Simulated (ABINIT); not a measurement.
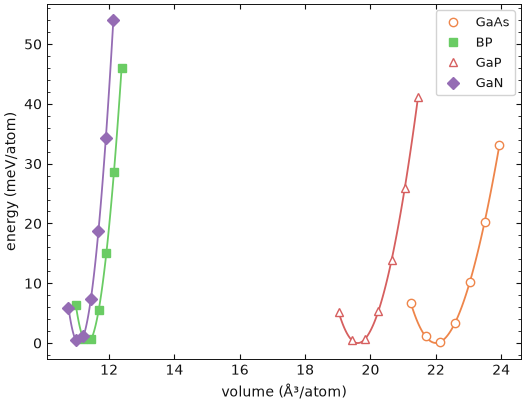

Plotted: energy against volume, with one curve for each compound, for BP, GaAs, GaN and GaP (all in space group F-43m (No. 216)).

How it was computed, with ABINIT 10.8.3: plane-wave DFT, no spin polarisation; energies at scaled volumes of the given cell, shape and fractions fixed, counted from the fit's minimum, third-order Birch-Murnaghan fit. Level: LDA-Teter.

occupations Fermi–Dirac; smearing width 0.05 eV; potentials JTH PAW LDA v2.0.

Settings that differ: GaAs: wave cutoff 463 eV, k mesh 8×8×8; BP: wave cutoff 544 eV, k mesh 10×10×10; GaP: wave cutoff 544 eV, k mesh 8×8×8; GaN: wave cutoff 680 eV, k mesh 10×10×10.

Q: Order the curves by fitted equilibrium volume, smallest first.

A: GaN 11.072, BP 11.336, GaP 19.612, GaAs 22.005 Å³/atom.

Q: Order the curves by fitted bulk modulus, smallest first.

A: GaAs 73.8, GaP 89.7, BP 175.6, GaN 201.9 GPa.

Keep in mind: pressures at fixed basis lie under the slope of the energies; the cutoff is too low for a sound stress, which is left out (GaN).

Run times: 4 timed runs behind this (LDA-Teter equation of state; inputs of 2 atoms) took 36 s to 1.7 min of wall time each, on one thread of Arm Neoverse V1 or Arm Neoverse V2. Launch command: `abinit run.abi > log 2>&1`. The hosts were shared with other jobs, which can slow a run.
